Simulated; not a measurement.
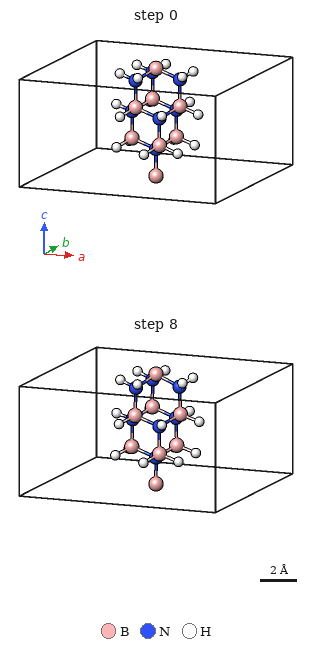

The structure of a wire of composition B7H18N7 before (top) and after (bottom) a relaxation, at one scale.

A ball-and-stick model of the cell of the calculation, with the vacuum cut short, seen slightly off an axis.

Case: wire along [1 1 1], 14 atoms a period, capped with H.

All numbers below come from DFT PBE, scalar-relativistic, plane waves, PAW. (plane-wave cutoff 420 eV; k-point mesh 1 × 1 × 6; occupations gaussian; smearing width 0.05 eV; no spin polarisation; cell relaxed at fixed a, b, alpha, beta, gamma; force threshold 0.02 eV/Å; at most 45 steps)

Question: Summarise the run.

Answer: The largest moves relative to the structure's centre, 0.088 Å, are those of H atoms. Largest moves by element: H 0.088 Å, B 0.061 Å, N 0.039 Å. Along the periodic axis the drawn cell goes c 6.278 → 6.407 Å (+2.0 %). Among the contacts that change: B–N 1.570 → 1.530 Å, B–H 1.190 → 1.227 Å, B–N 1.570 → 1.604 Å, H–N 1.020 → 1.029 Å. Among the angles between lasting bonds that change: H–N–H 109.5° → 101.8°, B–N–B 109.5° → 115.4°, B–N–H 109.5° → 103.8°. The energy falls by 0.669 eV per cell of the calculation in 6 accepted moves (8 points after the start). The largest force component goes from 2.5 to 0.0081 eV/Å. At 2 points the geometry stayed and the basis and grid were re-selected for the new cell (energy shift of 19.7 meV per cell of the calculation at most each time).

A run of the PBE cell relaxation behind this (32 atoms in its input) needed 2.6 min (wall time) on 4 threads of Arm Neoverse V1, with a peak memory of 1.8 GiB. Launch command: `dft run input.yaml --threads 4 --pin off --max-ram 11264MiB --backend cpu --events-out ev --progress --plain --runs-dir out`. The host was shared with other jobs. The program was a development build.
